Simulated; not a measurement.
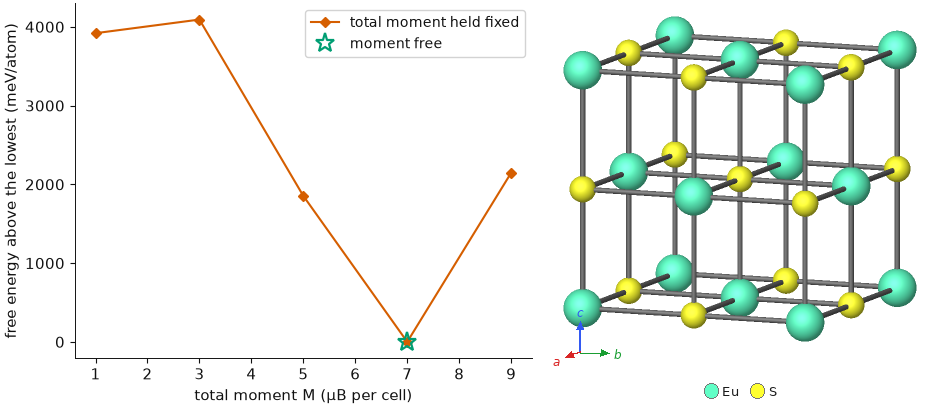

Beside the plot: the structure in its conventional cell.

Fixed-spin-moment scan.
EuS (Fm-3m, 2 atoms in the cell); DFT, PBE+U, PAW, plane waves, scalar-relativistic; cutoff 420 eV, 7×7×7 k-mesh, Fermi–Dirac smearing of 0.03 eV, collinear spins, U = 5.4 eV on Eu f.

### Which total moment is preferred in this cell?

Among the held moments the energy is lowest at M = 7 μB. The best free run ends at M = 7.0 μB, at or below every held value. Antiparallel orders weren't tried, and these are the states found from these starts; lower ones may exist.

Time and hardware: 7 timed runs behind this (inputs of 2 atoms) took 2 to 21 s of wall time each (median 3.1 s), on 2 threads (processor not recorded). The program was a development build.
